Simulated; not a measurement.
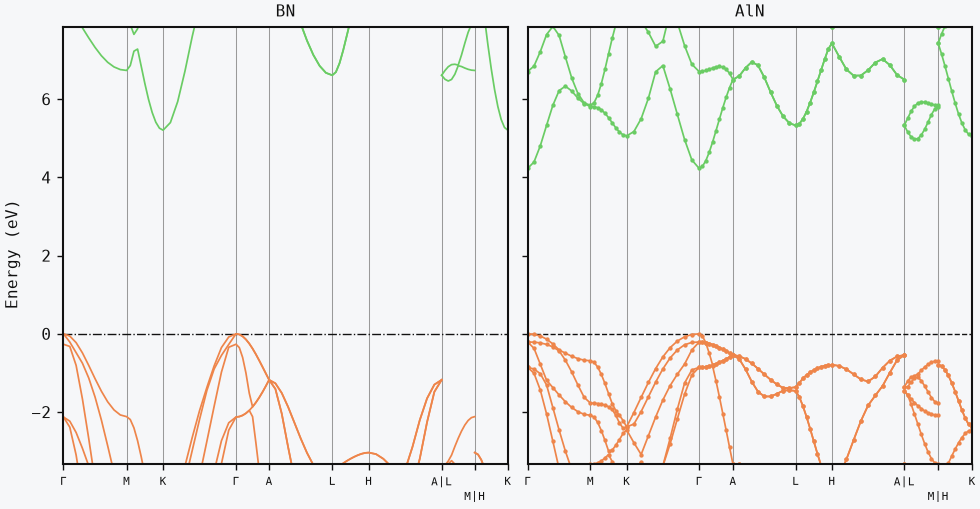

Band structures of two compounds with space group P6_3mc and 4 atoms in the cell that differ in one element, each in its own cell. Zero is the valence-band top, or the Fermi level for a metal. DFT, PBE, plane waves, PAW, no spin polarisation.

What does putting Al in place of B do to the gap?

Answer. Gaps along the path: BN 5.21 eV (indirect), at 5.9 Å³ per atom; AlN 4.23 eV (direct), at 10.4 Å³ per atom. Going from B to the heavier Al narrows the gap by 0.97 eV.

Of two timed runs behind this (PBE band structure; inputs of 4 atoms), the shorter took 1.1 s of wall time and the longer 2.7 s, on 2 threads (processor not recorded). The program was a development build.
